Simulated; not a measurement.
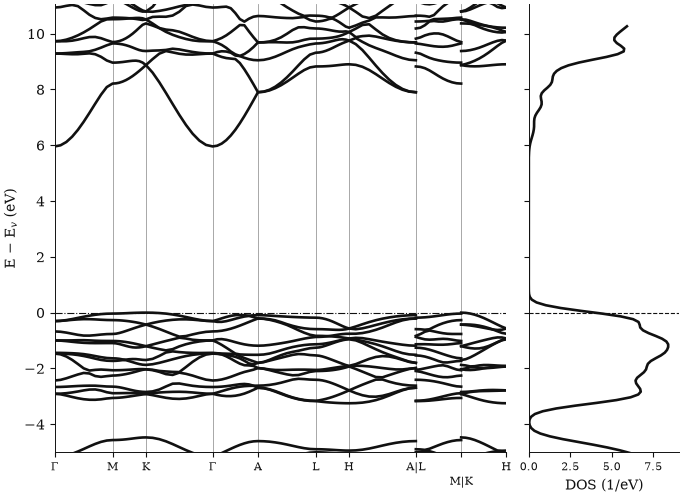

Band structure and density of states of SiO₂, space group P3_221 (No. 154), 9 atoms in the cell (a = 4.917 Å, c = 5.432 Å (hexagonal axes)). PBE, NC, no spin polarisation, no spin-orbit coupling, 6×6×5 k mesh, 1240 eV cutoff, Fermi-Dirac smearing of 0.05 eV. Energies are counted from the top of the valence band. The DOS curve is built from the levels of the k mesh with Gaussians 0.55 eV wide, which also blur the band edges; ripples of that width can come from the mesh.

The material is gapped. The gap along this path is 5.96 eV and indirect, from the valence-band top at K to the conduction-band bottom at Γ; the smallest direct gap is 6.24 eV, between Γ and A. At M the top valence band lies only 0.03 eV lower. The top valence level at K is a single band, not degenerate (spin aside). The top valence band spans 0.6 eV and the lowest conduction band 2.9 eV. The direct gaps are 7.99 eV at A, 9.47 eV at H and 8.87 eV at K.

LDA, GGA and most meta-GGA functionals understate gaps. The cell is at 6 GPa in this functional.

Time and hardware: the PBE band structure behind this (9 atoms in its input) took 42 s on 4 threads of Arm Neoverse V2, with a peak memory of 1.6 GiB. The command was `dft run input.yaml --threads 4 --pin off --max-ram 11264MiB --backend cpu --events-out ev --progress --plain --runs-dir out`. The host was shared, so the time is rough. The program was a development build.
